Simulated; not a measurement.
## Single-point calculation, with input and output: WS2 (part 1 of 2)

WS2 (slab, 18 atoms in the cell), computed with DFT PBE+D3(BJ), scalar-relativistic, plane waves, PAW, no spin polarisation.

The structure derives from an entry of the Crystallography Open Database. It belongs to a series of runs on one base structure; here: the substrate alone at its places in the stack. Figures and captions count atoms from 1; the log counts them from 0 in places.

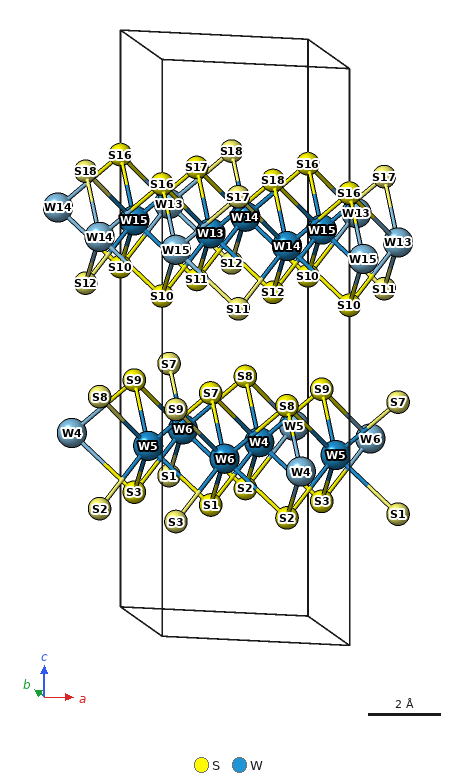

**Figure 1.** The input geometry (ball-and-stick view of the cell of the calculation, with the vacuum cut short, seen slightly off an axis; neighbours outside the cell are drawn fainter; atoms are numbered from 1 in the order of the input). An atom can appear more than once, as a periodic image.

Input:
```yaml
crystal:
  lattice:
    - [5.4684362445, 0.0, 0.0]
    - [-2.7342181222, 4.7358047067, 0.0]
    - [0.0, 0.0, 31.7593983137]
  atoms:
    - { symbol: S, position: [0.3330503283, 0.3337303314, 0.228073689] }
    - { symbol: S, position: [0.6664216635, 0.000386703, 0.2280738678] }
    - { symbol: S, position: [-0.0002521889, 0.6670546062, 0.2280736658] }
    - { symbol: W, position: [0.6664077931, 0.6670447492, 0.2777252081] }
    - { symbol: W, position: [-0.0002731466, 0.3337280721, 0.2777284189] }
    - { symbol: W, position: [0.333086759, 0.0004073149, 0.2777229925] }
    - { symbol: S, position: [0.3330670385, 0.3337232303, 0.3272493146] }
    - { symbol: S, position: [0.6663878612, 0.0003697703, 0.3272493829] }
    - { symbol: S, position: [-0.000241027, 0.6670903432, 0.327249241] }
    - { symbol: S, position: [-0.0004743768, 0.0004240539, 0.4190110745] }
    - { symbol: S, position: [0.3330195237, 0.667100464, 0.4190146033] }
    - { symbol: S, position: [0.666187028, 0.3335935509, 0.4190418796] }
    - { symbol: W, position: [0.3327759248, 0.3337093684, 0.4686129972] }
    - { symbol: W, position: [0.6662376212, 0.0002286986, 0.4686336254] }
    - { symbol: W, position: [-0.000283577, 0.6671899463, 0.4685929495] }
    - { symbol: S, position: [-0.0002981102, 0.000330863, 0.5181504632] }
    - { symbol: S, position: [0.3327720056, 0.666958597, 0.5181668627] }
    - { symbol: S, position: [0.6662330089, 0.3338968639, 0.5180237459] }
basis:
  ecutwfc: 420
kpoints:
  mp_grid: { grid: [9, 9, 1] }
hamiltonian:
  xc: pbe
  dispersion: d3bj
scf:
  occupations: { method: gaussian, width: 0.1 }
output:
  forces: true
  stress: true
  eigenvalues: true
  write_density: true
  write_potential: true
  elf: true
  volumetric_format: npy
efield:
  axis: 3
  dipole_correction: true
  ramp_width: 0.04
```

Launched with:
```bash
dft run input.yaml --threads 8 --pin off --max-ram 20480MiB --backend cpu --events-out ev --progress --plain --runs-dir out
```

What the program printed:
```
Engine: dft, aarch64-unknown-linux-gnu
Pseudopotentials: kind: paw
Pseudopotential: S, paw, valence charge 6, recommended cutoff 420 eV (normal), S.paw
Pseudopotential: W, paw, valence charge 14, recommended cutoff 420 eV (normal), W.paw
Functional definition: PBE
  parameter kappa = 0.804
  parameter beta = 0.06672455060314922
  exchange = pbe_x(kappa = kappa, mu = beta*pi^2/3)
  correlation = pbe_c(beta = beta)
Crystal: 18 atoms, lattice volume = 822.487 Å³
Basis set: ecut = 420 eV, 15965 PW (Γ), exchange–correlation on 80×80×432 points (8 copies of the dense FFT grid, shifted against one another)
Bands: 96, of which v1, the nominal top of the filled ones, is band 78 counted from 1 (77 counted from 0)
Symmetry: 1 space group operations
Space group: P1 (ITA 1), of the structure as read, at distance tolerance 9.4e-5 Å
k-points: 41 of 81 (time reversal used)
Non-local potential: S, projectors of the file, l = 0: 2, l = 1: 2, l = 2: 2
Non-local potential: W, projectors of the file, l = 0: 3, l = 1: 2, l = 2: 2, l = 3: 1
PAW form: soft (Blöchl's): semilocal exchange-correlation on the pseudo side does not see the compensation charge
PAW one-centre angular grid: S, 110 points (default); XC on 64 Gauss nodes
PAW one-centre angular grid: W, 590 points (default); XC on 64 Gauss nodes
Initial density: superposition of atomic densities (neutral atoms: chi_scale 0, normalization atom), corrected by the library's trained network
Initial wavefunctions: pseudopotential atomic-orbital guess
Functional: x = pbe(κ = 0.804, μ = 0.2195149727645171), c = pbe(β = 0.06672455060314922)
SCF iter   1: F=—  HF=-73154.979797 eV  |F-HF|=—  |Δ(HF+E_count)|=         —  Δρ=3.44e-3  dr2=1.24e-1  ethr=1.77e-3  p=-0.000 e·Å  D=-4.17e-5 V/Å  ΔV_dip=0.00 eV  dr2_dipole=3.65e-4  V_vac-E_F(+/−)=4.72/4.72 eV  ⟨swp⟩=8.1  Hψ=19264  notcnv=0
efield: sawtooth ramp at fractional position 0.8531 (placed from the atoms, in the widest stretch of the axis that holds none; the zero of the levels goes with the place), width 0.0400; the density the first Hamiltonian is built on has a dipole p = -0.000 e·Å; the dipole correction subtracts the counter field D = -4.17e-5 V/Å, which shifts the + side's vacuum level by +0.00 eV against the − side's; the planar-averaged density in the ramp window peaks in size at 5.9e-6 e/Å³
preconditioner: auto → Resta (q_TF=auto, 2.068 Å⁻¹)  ε∞=3.6  [insulator: Δε(μ)=1.369 eV  Ē_g=8.386 eV  σ=0.100 eV  W_gap=1.00  n_scr=122 (ndim 8)  ℏωp=13.5 eV  f_vac=0.601  D(μ)=0.00/eV (n_scr^D=0)  ε∞_Penn≈3.6  vacuum switching on, ρ_ref=5.1e-3 e/Å³]
SCF iter   2: F=—  HF=-73154.996686 eV  |F-HF|=—  |Δ(HF+E_count)|=   1.69e-2  Δρ=1.94e-3  dr2=5.22e-2  ethr=7.93e-5  p=0.008 e·Å  D=1.73e-3 V/Å  ΔV_dip=-0.06 eV  dr2_dipole=4.41e-6  V_vac-E_F(+/−)=4.67/4.73 eV  ⟨swp⟩=2.6  Hψ=8069  notcnv=0  defer=38
SCF iter   3: F=—  HF=-73154.999995 eV  |F-HF|=—  |Δ(HF+E_count)|=   3.31e-3  Δρ=1.23e-3  dr2=6.06e-3  ethr=3.35e-5  p=0.007 e·Å  D=1.56e-3 V/Å  ΔV_dip=-0.05 eV  dr2_dipole=2.67e-5  V_vac-E_F(+/−)=4.61/4.66 eV  ⟨swp⟩=2.0  Hψ=4890  notcnv=0  defer=38
SCF iter   4: F=—  HF=-73155.008319 eV  |F-HF|=—  |Δ(HF+E_count)|=   8.32e-3  Δρ=4.41e-4  dr2=3.98e-3  ethr=3.89e-6  p=0.010 e·Å  D=2.26e-3 V/Å  ΔV_dip=-0.07 eV  dr2_dipole=5.00e-7  V_vac-E_F(+/−)=4.57/4.64 eV  ⟨swp⟩=2.0  Hψ=5601  notcnv=0  defer=38
SCF iter   5: F=—  HF=-73155.008318 eV  |F-HF|=—  |Δ(HF+E_count)|=   1.14e-6  Δρ=8.91e-5  dr2=9.57e-5  ethr=2.55e-6  p=0.011 e·Å  D=2.32e-3 V/Å  ΔV_dip=-0.07 eV  dr2_dipole=5.41e-8  V_vac-E_F(+/−)=4.54/4.61 eV  ⟨swp⟩=2.0  Hψ=5010  notcnv=0  defer=38
SCF iter   6: F=—  HF=-73155.008877 eV  |F-HF|=—  |Δ(HF+E_count)|=   5.59e-4  Δρ=3.03e-5  dr2=3.99e-5  ethr=6.14e-8  p=0.011 e·Å  D=2.35e-3 V/Å  ΔV_dip=-0.07 eV  dr2_dipole=1.11e-7  V_vac-E_F(+/−)=4.53/4.60 eV  ⟨swp⟩=3.2  Hψ=7033  notcnv=0  defer=154
SCF iter   7: F=—  HF=-73155.008875 eV  |F-HF|=—  |Δ(HF+E_count)|=   1.91e-6  Δρ=9.79e-6  dr2=3.36e-6  ethr=2.56e-8  p=0.011 e·Å  D=2.32e-3 V/Å  ΔV_dip=-0.07 eV  dr2_dipole=1.04e-7  V_vac-E_F(+/−)=4.52/4.60 eV  ⟨swp⟩=2.0  Hψ=4659  notcnv=0  defer=154
SCF iter   8: F=—  HF=-73155.008876 eV  |F-HF|=—  |Δ(HF+E_count)|=   5.70e-7  Δρ=1.01e-5  dr2=4.14e-6  ethr=2.16e-9  p=0.011 e·Å  D=2.38e-3 V/Å  ΔV_dip=-0.08 eV  dr2_dipole=9.32e-7  V_vac-E_F(+/−)=4.52/4.60 eV  ⟨swp⟩=2.1  Hψ=6207  notcnv=0  defer=154
SCF iter   9: F=—  HF=-73155.008875 eV  |F-HF|=—  |Δ(HF+E_count)|=   4.85e-7  Δρ=1.59e-6  dr2=1.07e-7  ethr=2.16e-9  p=0.011 e·Å  D=2.33e-3 V/Å  ΔV_dip=-0.07 eV  dr2_dipole=7.03e-10  V_vac-E_F(+/−)=4.52/4.59 eV  ⟨swp⟩=2.0  Hψ=4884  notcnv=0  defer=154
SCF iter  10: F=-73155.008875 eV  HF=-73155.008875 eV  |F-HF|=3.57e-8  |Δ(HF+E_count)|=   4.44e-9  Δρ=1.27e-6  dr2=3.99e-8  ethr=6.41e-11  p=0.011 e·Å  D=2.33e-3 V/Å  ΔV_dip=-0.07 eV  dr2_dipole=3.19e-10  V_vac-E_F(+/−)=4.52/4.59 eV  ⟨swp⟩=22.0  Hψ=37267  notcnv=0
SCF 1 converged in 10 iterations: F = -73155.008875 eV  dr2 = 3.99e-8
  greatest PAW one-centre occupation: 1.000 electrons in one spin orbital (limit 2), on the W atom at site 13 (counted from 0), in its partial waves of l = 0
```

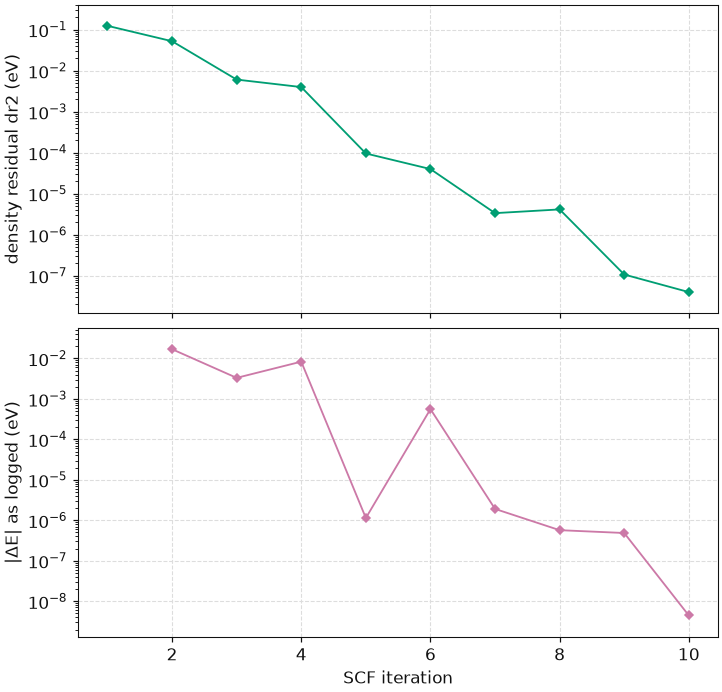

**Figure 2.** Convergence of the self-consistent field: density residual dr2 and size of the energy change against the SCF iteration. The residual falls almost steadily, with no more than small rises.

```
WARN: The output density's exchange-correlation potential varies sharply where the density is thin. Do not read a vacuum level from v_tot or v_xc, or from such a field of the output density. On a cell that repeats whose density bears no net charge and no dipole along the vacuum's axis use v_es (v_loc + v_h of the components); under efield.dipole_correction with no amplitude use v_es + v_field, which holds any external_charges[].barrier, or the levels of the report's work_function block, which leave it out; under a non-zero efield.amplitude the vacuum is tilted and has no level; on a cell that repeats and bears such a dipole with no correction it is tilted too, and efield.dipole_correction with no amplitude gives each side of its ramp a level where efield: is served; in a cell that repeats whose density bears a net charge (total_charge, or a fill off its count) it is curved and has none; of a slab under crystal.periodic whose density bears no net charge use v_es, which has a level on each side, short of where the two are joined; of another it falls or rises all the way out and has none; of a slab beside external_charges read slab_vacuum_level instead, which it has where they leave it neutral. The grid or the basis barely resolves most such structure, and the values can differ between equally converged runs; as a rule a tighter scf.convergence.dr2_threshold does not remove it. Where the density itself ripples (under the LDA too) a higher basis.ecutwfc lessens it. The files hold the spikes' plane waves up to the density's cutoff. Files: v_tot_of_output_density and the like, and their columns of v_z.tsv (output.write_potential); v_xc_of_output_density and the like, and their columns of v_comp_z.tsv (output.write_potential_components). Measured: with its Gaussian average of σ = 0.25 Å subtracted twice, the exchange-correlation potential is over 0.1 eV at 2 of the grid points where the equally averaged density (valence and model cores) is under 1e-3 e/Å³, and 0.104 eV at the most among them, at an averaged density of 1.2e-9 e/Å³. See output.write_potential in the manual, Limitations
SCF converged after 10 iterations
Free energy (F): -73155.008875 eV
Harris-Foulkes:  -73155.008875 eV  (|F-HF|=3.57e-8)
Internal energy: -73155.008875 eV  (E = F + TS)
E sigma→0 (E₀):  -73155.008875 eV
Fermi energy:    1.961006 eV
Dipole field:    D = 0.002343 V/Å  (p = 0.010648 e·Å, saw-weighted, corrected)
Work function:   Φ+ = 4.5201 eV   Φ− = 4.5945 eV
Levels:          The Fermi level and band energies are counted from a zero that moves with the ramp; work functions are not
--- Per-component energies (eV) ---
  E_band       = -2718.669162
  E_kinetic    = 4001.245168
  E_local      = -197043.208225  (includes V_loc(G=0)·N_el)
  E_nonlocal   = 344.177367
  E_hartree    = 96640.956665
  E_xc         = -2774.363323
  E_vxc        = -2492.089280  (∫ρ·V_xc dr)
  E_paw        = -58578.919330  (= ΣΔE_a)
  E_vpaw       = -810.708382  (= ΣTr[D̂ρ^β])
  E_aug_tail   = -0.000371  (compensation charges beyond the density's cutoff)
  E_efield     = 0.000012  (sawtooth field / dipole correction)
  E_vefield    = -0.000253  (∫n·V_field dr)
  E_ewald      = 84261.770168
  E_disp       = -6.667006  (pairwise vdW)
  E_smearing   = -0.000000  (= −TS)
  E_closure    = 0.000000  (closes the sum)
  Σ components = -73155.008875   (vs F -73155.008875, Δ=0.00e0)
--- Forces (eV/Å), atoms counted from 1 ---
  atom   1  S      0.00069919     0.00001198     0.00114647
  atom   2  S     -0.00047595     0.00021470     0.00113616
  atom   3  S     -0.00037591     0.00018134     0.00111139
  atom   4  W     -0.00107421     0.00141675    -0.00201776
  atom   5  W      0.00140922    -0.00036711    -0.00302441
  atom   6  W     -0.00078196    -0.00132441    -0.00116607
  atom   7  S      0.00027502     0.00004036     0.00059613
  atom   8  S      0.00012556     0.00074656     0.00018803
  atom   9  S     -0.00027041    -0.00098002     0.00097655
  atom  10  S      0.00144854    -0.00089826     0.01390305
  atom  11  S     -0.00189568    -0.00132182     0.01308212
  atom  12  S      0.00054248     0.00265442     0.00583246
  atom  13  W     -0.00564335     0.00219647    -0.08886987
  atom  14  W      0.00023563     0.00071529    -0.08896018
  atom  15  W      0.00279309    -0.00040130    -0.07885254
  atom  16  S     -0.00725970     0.00116894     0.06167841
  atom  17  S      0.00250163     0.00300073     0.05416829
  atom  18  S      0.00774675    -0.00705460     0.10903597
  max |Σ_I F_I| component: 3.58e-5 eV/Å
--- Stress (GPa, compression-positive) ---
        0.065130       0.000127       0.001522
        0.000127       0.064448      -0.001125
        0.001522      -0.001125       0.056768
  P = ⅓ Tr σ = 0.0621 GPa (0.621 kbar)
--- Band table (eV; the first three rows and the last of 41) ---
```

Run time: a run of the PBE+D3(BJ) single point behind this (18 atoms in its input) took 76 s of wall time on 8 threads of Arm Neoverse V2, with a peak memory of 4.4 GiB. The host was shared, and the program was a development build.
